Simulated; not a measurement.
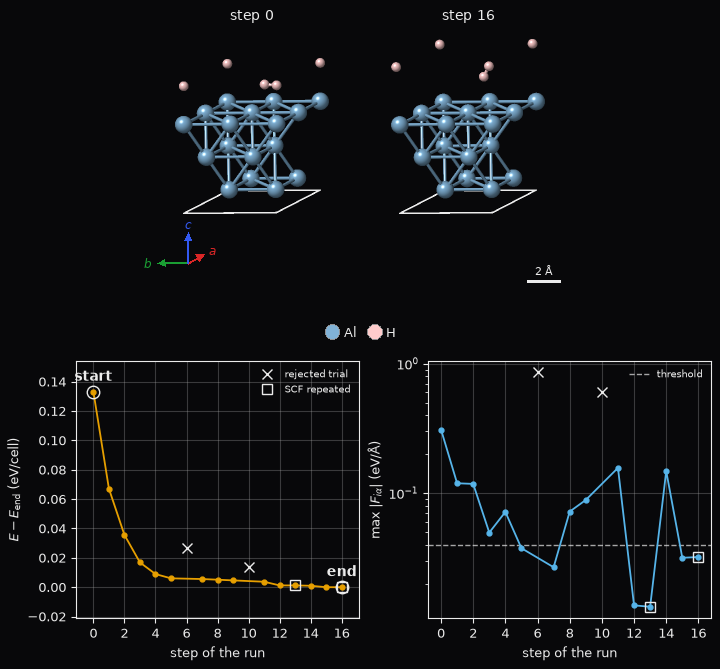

First and last geometry of a constrained relaxation of a slab of composition Al₆H (cut from the Fm-3m phase), with the history of the run. Style: ball-and-stick. Shown: the cell of the calculation, outlined in the plane, without the vacuum, from a free direction.

Case: 1 H2 a cell, flat, over a top Al site. The slab is the (1 1 1) face of Al with H2 on it. 4 atoms are held fixed.

Level of theory: DFT PBE+D3(BJ), scalar-relativistic, plane waves, PAW. (plane-wave cutoff 420 eV; k-point mesh 4 × 4 × 1; occupations gaussian; smearing width 0.1 eV; no spin polarisation; dipole correction; atoms relaxed in a fixed cell; force threshold 0.04 eV/Å; at most 100 steps)

### Did the run converge, and what did it change?

It converged. After 12 accepted moves (16 points after the start) the energy has fallen by 0.133 eV per cell of the calculation. Largest force component: 0.31 eV/Å at the start, 0.032 eV/Å at the end. The line search rejected the trial steps at points 6, 10 of the run, counted from 0. 2 steps only repeated the SCF at the same geometry. The forces were under the threshold at step 5 (counted from 0), but the run went on from there. The atom that moves furthest is an H atom (1.21 Å at 11° to the normal (+c side)). Largest moves by element: H 1.21 Å, Al 0.02 Å. The lattice vectors keep their values. Some distances before and after: Al–Al 2.816 → 2.805 Å. Cost: 3 min on 2 threads of Arm Neoverse V1 (shared host), peak memory 0.77 GiB.

Limits of the set-up: the periodic images lie only 5.6 Å apart, so the values are limited by the cell's size.
